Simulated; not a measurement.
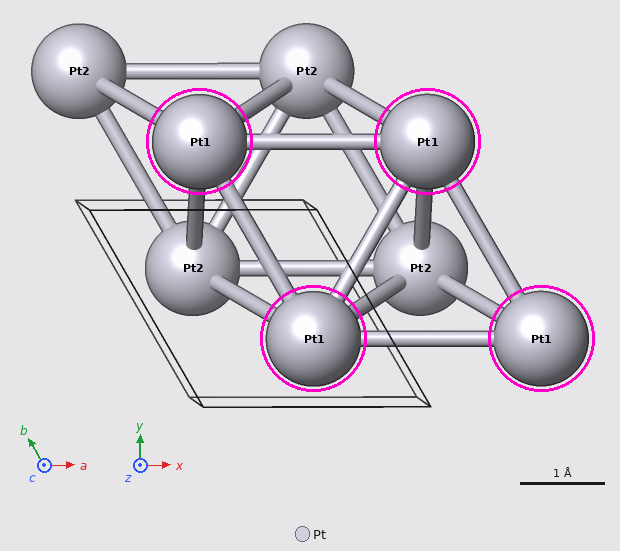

A scan of a crystal of Pt (P6_3/mmc): Pt1 (one in each cell of 2 atoms) is moved over the plane of the Cartesian directions x and y, all else fixed. The picture shows the reference cell. The ringed atoms are those of the scanned coordinate. Style: ball-and-stick. Shown: the cell of the calculation, repeated 2 × 2 × 1 with one cell outlined, nearly along the normal of the scanned plane.

All numbers below come from DFT PBEsol, scalar-relativistic, plane waves, PAW. Set-up: plane-wave cutoff 420 eV; k-point mesh 24 × 24 × 14; occupations gaussian; smearing width 0.15 eV; no spin polarisation. Energies (free energies at the smearing named) are counted from the relaxed crystal.

The input:
```yaml
crystal:
  lattice:
    - [2.7251696203, 0.0, 0.0]
    - [-1.3625848102, 2.3600661208, 0.0]
    - [0.0, 0.0, 4.7068056308]
  atoms:
    - { symbol: Pt, position: [0.6666666667, 0.3333333333, 0.75] }
    - { symbol: Pt, position: [0.3333333333, 0.6666666667, 0.25] }
basis:
  ecutwfc: 420
kpoints:
  mp_grid: { grid: [24, 24, 14] }
hamiltonian:
  xc: pbesol
scf:
  occupations: { method: gaussian, width: 0.15 }
output:
  forces: true
  stress: true
  eigenvalues: true
  write_density: true
  write_potential: true
  elf: true
  volumetric_format: npy
```

Launched with:
```bash
dft run input.yaml --threads 2 --pin off --max-ram 5120MiB --backend cpu --events-out ev --progress --plain --runs-dir out
```

**Give the energy at each point on a grid with rows −0.450, −0.225, 0.000, 0.225, 0.450 and columns −0.450, −0.225, 0.000, 0.225, 0.450 (displacement along x (Å); displacement along y (Å)).**

Rows: displacement along x (Å); columns: displacement along y (Å); values in meV/cell.

```
        −0.450  −0.225  0.000  0.225  0.450
−0.450   −37.0   −60.9   18.8  110.6  163.0
−0.225    43.9   −17.3    0.2   24.3   13.2
 0.000    83.5    11.7    0.0  −11.8  −52.2
 0.225    43.9   −17.3    0.2   24.3   13.2
 0.450   −37.0   −60.9   18.8  110.6  163.0
```

In pairs of (displacement along x (Å); displacement along y (Å)): the lowest computed points lie at (−0.450, −0.225), (0.450, −0.225) (−60.9 meV/cell), the highest at (−0.450, 0.450), (0.450, 0.450) (163.0 meV/cell). It lies on the edge of the grid, so the true minimum may be outside the range scanned.

As a map, interpolated between the computed points (dots):

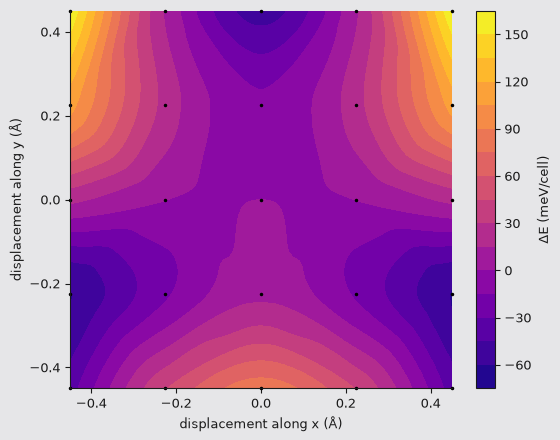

Cost: 14 of the runs behind this (PBEsol single point; inputs of 2 atoms) needed 5.5 to 14 s of wall time each (median 9.9 s), on 2 threads of AMD EPYC 9R45 (Zen 5). The hosts were shared, so the times are rough. The program was a development build.
